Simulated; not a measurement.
```cif
data_structure
_symmetry_space_group_name_H-M 'P 1'
_symmetry_Int_Tables_number 1
_cell_length_a 3.8549
_cell_length_b 3.8549
_cell_length_c 3.8549
_cell_angle_alpha 90.000
_cell_angle_beta 90.000
_cell_angle_gamma 90.000
_cell_volume 57.28
loop_
_atom_site_label
_atom_site_type_symbol
_atom_site_fract_x
_atom_site_fract_y
_atom_site_fract_z
_atom_site_occupancy
Al1 Al 0.95376 0.50000 0.49136 1
Al2 Al 0.46544 0.50000 0.98844 1
Al3 Al 0.46544 0.00000 0.49136 1
Cu1 Cu 0.04898 0.00000 0.01224 1
```

Space group Pm; a point of a scan over the structure, not its minimum; a cell that goes back to a database of computed crystals (as listed there, or changed since), not necessarily the ambient phase; not relaxed (largest force 0.8 eV/Å); computed pressure about 2 GPa in this cell; computed without spin polarisation; PAW files of the earlier set (soft_1).

Level of theory: DFT LDA, scalar-relativistic, plane waves, PAW.

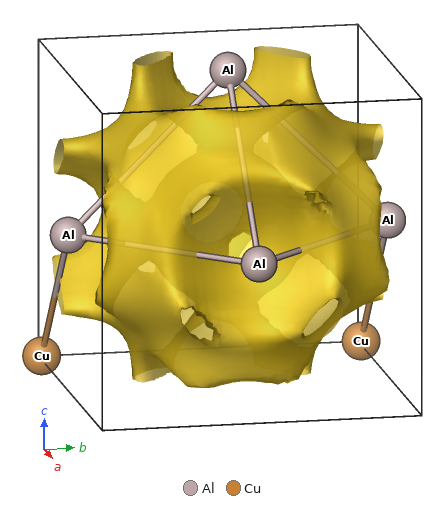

Al₃Cu. Isosurface of the electron localisation function at 0.55 (yellow), seen slightly off an axis. Only the valence region is drawn (cores and ρ < 0.01 e/Å³ removed). Sticks mark near contacts.

In a PAW calculation such maps are meaningful between the atoms, not at the nuclei.

> Describe the localisation domains.

The surface consists of one network that runs through the whole crystal, counted in one cell of 4 atoms. Any copies at cell faces, edges or corners count once. Profiles from the grid: Al–Cu (2.45 Å): the ELF peaks at about 0.65 between the atoms. Al–Al (2.69 Å): the ELF peaks at about 0.70 between the atoms.

> Metal or insulator at this level of theory?

It is metallic or semimetallic at this level of theory: no gap opens.

Run time: the LDA single point behind this (4 atoms in its input) took 60 s on 2 threads of Arm Neoverse N1, with a peak memory of 0.66 GiB. Command: `dft run input.yaml --threads 2 --pin off --max-ram 4096MiB --backend cpu --events-out ev --progress --plain --runs-dir out`. The host was shared, so the time is rough. The program was a development build.
